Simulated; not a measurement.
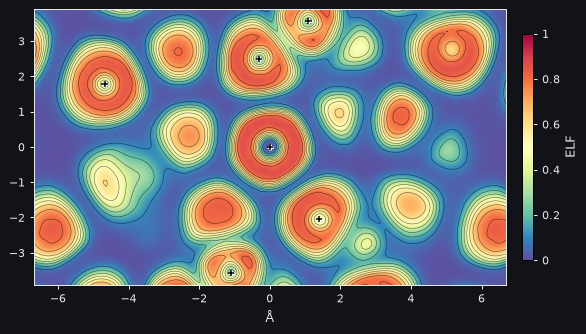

The electron localisation function on a plane through atoms (crosses mark nuclei in the plane).

Method: DFT PBE, scalar-relativistic, plane waves, PAW.

Candidates:
A. SrMoO₄, a = 5.27 Å, b = 5.27 Å, c = 11.52 Å, α = 90.00°, β = 90.00°, γ = 90.00°. Space group I4₁/a; changed on purpose from its base cell (volume × 0.88, shape and atoms relaxed); computed pressure about 11 GPa in this cell; computed without spin polarisation.
B. C, a = 3.57 Å, b = 3.57 Å, c = 3.57 Å, α = 90.00°, β = 90.00°, γ = 90.00°. Space group Fd-3m.
C. SrTiO₃, a = 5.56 Å, b = 5.56 Å, c = 7.89 Å, α = 90.00°, β = 90.00°, γ = 90.00°. Space group I4/mcm; computed without spin polarisation.

Which candidate gave the map?

Answer. Candidate A: SrMoO₄ on the (111) plane of the conventional cell, which holds Sr, Mo and O. Mo–O (1.77 Å): the ELF peaks at about 0.75 in the valence shell of O, 0.5 Å from its nucleus, and drops to about 0.35 between the two atoms. Sr–O (2.51 Å): the ELF is about 0.10 at the midpoint: a largely ionic contact.

Wall time of the runs: PBE fixed-volume relaxation (12 atoms), 38 s on 4 threads; PBE cell relaxation (2 runs, 2 to 10 atoms), 3.3 s to 2.3 min each on 1 to 4 threads. They ran on various Arm Neoverse and Intel Xeon processors. Each time covers all that its run computed. The hosts were shared, so the times are rough. The program was a development build.
